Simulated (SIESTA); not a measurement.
**Energy of NiSi along an even scaling of the cell**

System: NiSi (Pmmn, 4 atoms in the cell).
Method: Kohn-Sham DFT of a periodic cell, PBE, PseudoDojo 0.4 standard, converted to PSML, spin-polarised (SIESTA 5.4.2).

The 7 runs differ only in the geometry, by an even scaling of the cell at fixed fractional positions. The structure derives from a Materials Project entry.

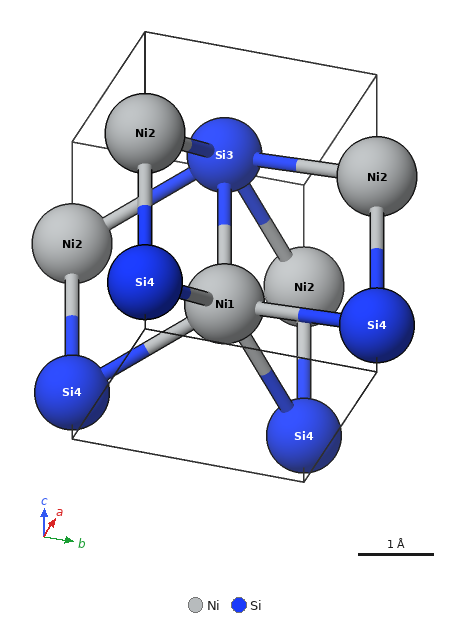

Figure 1. The structure of run 4 (ball-and-stick view of the cell of the calculation, seen at an oblique angle; atoms are numbered from 1 in the order of the input).

### Input of run 4
```
SystemName                      SiNi
SystemLabel                     SiNi
NumberOfSpecies                 2
NumberOfAtoms                   4
%block ChemicalSpeciesLabel
  1  28 Ni
  2  14 Si
%endblock ChemicalSpeciesLabel

LatticeConstant                 1.0 Ang
%block LatticeVectors
     2.9427706600     0.0000000000     0.0000000000
     0.0000000000     3.2803255400     0.0000000000
     0.0000000000     0.0000000000     4.6774467600
%endblock LatticeVectors
AtomicCoordinatesFormat         Ang
%block AtomicCoordinatesAndAtomicSpecies
     1.4713853300     1.6401627700     1.6020048878  1
     0.0000000000     0.0000000000     3.0754418722  1
     1.4713853300     1.6401627700     3.9437572420  2
     0.0000000000     0.0000000000     0.7336895180  2
%endblock AtomicCoordinatesAndAtomicSpecies

%block kgrid.MonkhorstPack
    9   0   0  0.0
    0   8   0  0.0
    0   0   6  0.0
%endblock kgrid.MonkhorstPack
XC.Functional                   GGA
XC.Authors                      PBE
PAO.BasisSize                   DZP
PAO.EnergyShift                 0.003 Ry
Mesh.Cutoff                     800 Ry
Spin                            polarized
%block DM.InitSpin
    1   1.000
    2   1.000
    3   0.000
    4   0.000
%endblock DM.InitSpin
OccupationFunction              FD
ElectronicTemperature           0.05 eV
MaxSCFIterations                200
SCF.MustConverge                false
SCF.Mixer.Method                Pulay
SCF.Mixer.Weight                0.1
SCF.Mixer.History               10
SCF.DM.Tolerance                5.0e-05
SCF.H.Tolerance                 1.0e-03 eV
WriteForces                     true
Charge.Mulliken                 end
Charge.Hirshfeld                end
Charge.Voronoi                  end
SaveRho                         true
SaveElectrostaticPotential      true
%block PAO.Basis
  Ni 5
  n=3 0 2
    2.432 0.000
  n=4 0 2
    7.095 0.000
  n=3 1 2
    2.716 0.000
  n=4 1 1
    7.095
  n=3 2 2
    4.466 0.000
%endblock PAO.Basis
```

Command:
```bash
siesta < SiNi.fdf > SiNi.out 2>&1
```

Run 2 has the same physical settings and fractional positions; its lattice vectors (Å) are:
```
   2.902999    0.000000    0.000000
   0.000000    3.235991    0.000000
   0.000000    0.000000    4.614230
```

### Results, with one run withheld

| run | volume per atom (Å³) | free energy per atom, from the lowest run given (meV) | pressure (GPa) |
| --- | --- | --- | --- |
| 1 | 10.611 | 65.35 | 22.15 |
| 2 | 10.837 | ? | ? |
| 3 | 11.062 | 19.30 | 11.13 |
| 4 | 11.288 | 6.85 | 6.63 |
| 5 | 11.514 | 0.61 | 2.35 |
| 6 | 11.740 | 0.00 | −1.39 |
| 7 | 11.965 | 4.34 | −4.68 |

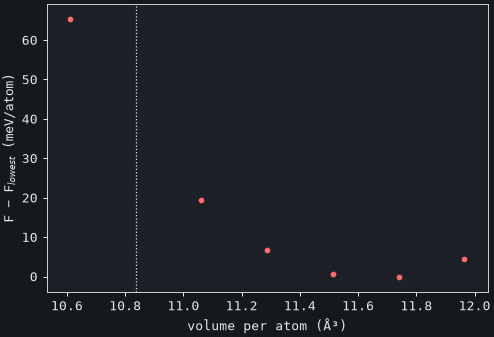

Figure 2. Free energy per atom of the runs given; the dotted line marks run 2.

What should run 2 give?

A cubic polynomial in V^(−2/3) (the Birch–Murnaghan form), fitted to the 6 runs given, misses them by at most 0.02 meV per atom. With x = V^(−2/3) − 0.19802 Å⁻², it reads F = 4.6118 + 2888.6 x + 4.172e+05 x² + 2.7226e+05 x³ (meV per atom). At run 2 it gives 38.48 meV per atom, and the run itself gives 38.44. The slope of the fit gives a pressure −dF/dV of 16.26 GPa there, and the run prints 16.17 GPa. The two needn't agree exactly: the fit is approximate, and the printed stress carries an error of its own. The fit has its minimum at 11.654 Å³ per atom, where V d²F/dV² gives 192 GPa. Cell shape and fractional positions are held, so this is the stiffness under even scaling; the relaxed bulk modulus wasn't computed.

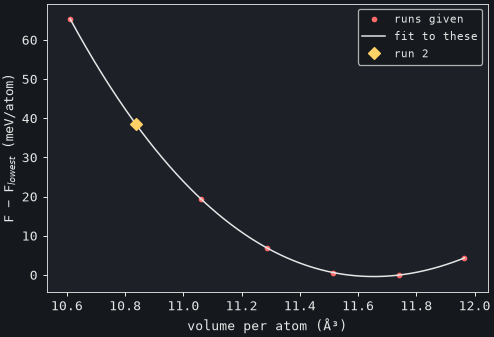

Figure 3. The fit and the withheld run.

### Some lines of the output (run 2)
```
[...]
outcell: Cell volume (Ang**3)        :     43.3464
stepf: Fermi-Dirac step function
siesta: Etot    =     -9352.588113
siesta: FreeEng =     -9352.596827
        iscf     Eharris(eV)        E_KS(eV)     FreeEng(eV)     dDmax    Ef(eV) dHmax(eV)
siesta: E_KS(eV) =            -9362.5602
siesta: E_KS - E_eggbox =     -9362.5602
siesta: Etot    =     -9362.560220
siesta: FreeEng =     -9362.568620
siesta:         Fermi =      -5.171406
siesta: Cell volume =         43.346441 Ang**3
    Orbital volume contribution        =           3.792120 eV
```

Notes: Points of doubt noted for this run: mulliken charges of long orbitals. With a small basis of atomic orbitals these values can differ much from converged plane-wave results.

Cost: 7 timed runs behind this (PBE single point; inputs of 4 atoms) took 4.9 to 5.4 min of wall time each (median 5.2 min), on one thread of Arm Neoverse V1. The hosts were shared, so the times are rough.
